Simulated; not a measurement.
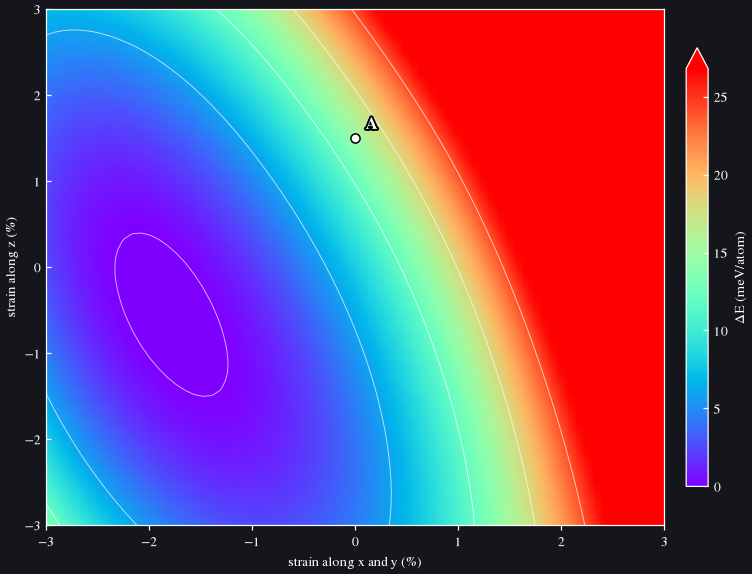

InGaAs2 (P-4m2, No. 115; 4 atoms in the cell). 
- The cell is strained homogeneously, by one strain along x and y and another along z, with fractional coordinates fixed (x along [1 0 0], z along [0 0 1] of the conventional cell).
- Coordinates scanned: (1) strain along x and y; (2) strain along z.
- The grid has 5 × 5 points.
- Points are written as (first, second).
- Energies are in meV/atom, from the lowest grid point.
- The reference cell is the one listed in the database, not relaxed at this level.
- Method: DFT r2SCAN, scalar-relativistic, plane waves, PAW. Settings: cutoff 500 eV, k-mesh 8×8×6 in the order of the run's cell vectors, gaussian smearing 0.03 eV, no spin polarisation.

The picture shows a smooth colour map with a few white contour lines, one colour for all values above the top of the scale, the point A. Between grid points the surface is interpolated.

Is A at rest? If not, where is it pushed?

A, at (0.0 %, 1.5 %), is not a stationary point. The computed force is 10 meV/atom for each 1 % towards smaller values of strain along x and y and 5.4 meV/atom for each 1 % towards smaller values of strain along z.
